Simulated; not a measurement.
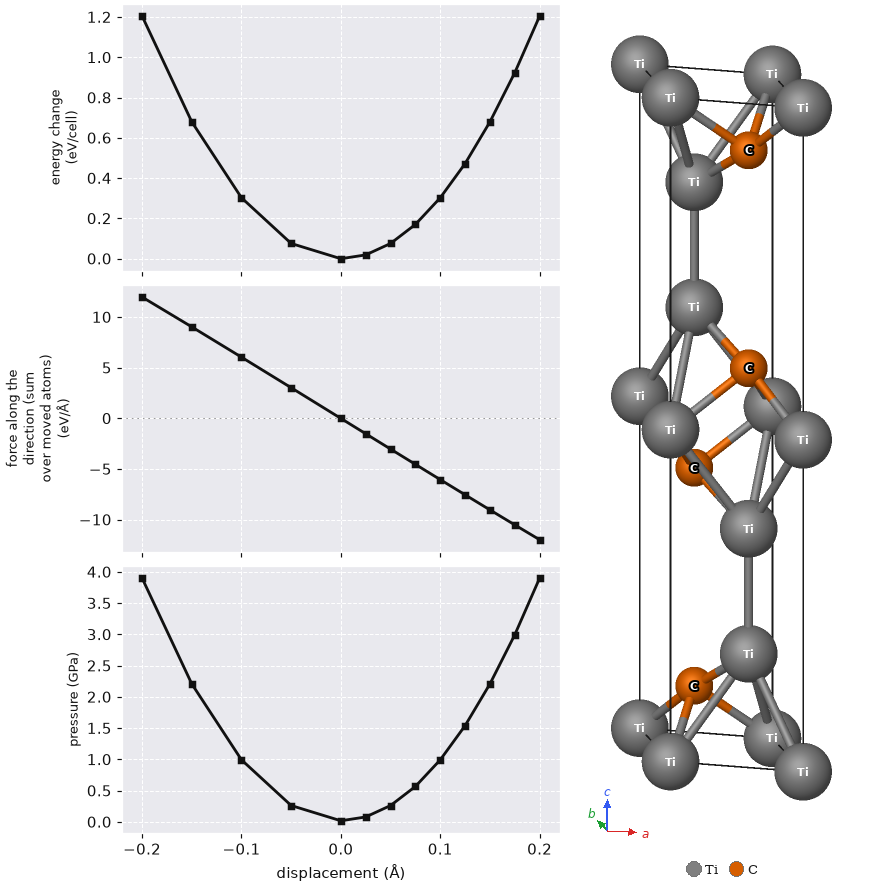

The plot gives the computed energy change, force along the direction (sum over moved atoms) and pressure against displacement for Ti₃C₂, space group P6_3/mmc (No. 194). The cell is drawn beside the plot.

Structure:
```
CELL_PARAMETERS angstrom
3.06405 0.00000 0.00000
-1.53202 2.65354 0.00000
0.00000 0.00000 15.11852
ATOMIC_POSITIONS crystal
Ti 0.33333 0.66667 0.84420
Ti 0.66667 0.33333 0.34420
Ti 0.66667 0.33333 0.15580
Ti 0.33333 0.66667 0.65580
Ti 0.00000 0.00000 0.00000
Ti 0.00000 0.00000 0.50000
C 0.66667 0.33333 0.91416
C 0.33333 0.66667 0.41416
C 0.66667 0.33333 0.58584
C 0.33333 0.66667 0.08584
```

Calculation: all atoms of one element of a crystal moved along a line, all else fixed, by plane-wave density functional theory with PAW datasets, free energies less that of the undisturbed cell, pressure positive in compression; scalar-relativistic. Level: r2SCAN, no spin polarisation.

- wave cutoff: 500 eV
- k mesh: 12×12×4
- occupations: Gaussian
- smearing width: 0.15 eV
- k shift: (0, 0, 0) (mesh steps)
- start: relaxed
- moved element: C
- direction: (−0.5, −0.866, 0) (Cartesian unit vector)

The points at displacement −0.15, −0.05, 0.1 and 0.2 follow from computed ones by symmetry.

### Is the given structure stable along this path?

Yes: the energy rises on both sides of the starting structure, which is therefore a minimum along this path.

### Read off the course of the force along the direction (sum over moved atoms).

It falls from 12.0 eV/Å at displacement −0.200 Å to −12.0 eV/Å at 0.200 Å, and changes sign near 0.000 Å.

The computed values:

| displacement (Å) | energy change (eV/cell) | force along the direction (sum over moved atoms) (eV/Å) | pressure (GPa) |
| --- | --- | --- | --- |
| −0.200 | 1.21 | 12.0 | 3.902 |
| −0.150 | 0.68 | 9.0 | 2.209 |
| −0.100 | 0.30 | 6.0 | 0.994 |
| −0.050 | 0.08 | 3.0 | 0.263 |
| 0.000 | 0.00 | 0.0 | 0.019 |
| 0.025 | 0.02 | −1.5 | 0.080 |
| 0.050 | 0.08 | −3.0 | 0.263 |
| 0.075 | 0.17 | −4.5 | 0.568 |
| 0.100 | 0.30 | −6.0 | 0.994 |
| 0.125 | 0.47 | −7.5 | 1.541 |
| 0.150 | 0.68 | −9.0 | 2.209 |
| 0.175 | 0.92 | −10.5 | 2.996 |
| 0.200 | 1.21 | −12.0 | 3.902 |

Run times: 9 of the runs behind this (r2SCAN single point; inputs of 10 atoms) took 21 to 40 s of wall time each (median 33 s), on 2 threads of AMD EPYC 7R43 (Zen 3) or Intel Xeon 6975P-C (Granite Rapids). Launch command: `dft run input.yaml --threads 2 --pin off --max-ram 5120MiB --backend cpu --events-out ev --progress --plain --runs-dir out`. The hosts were shared, so the times are rough. The program was a development build.
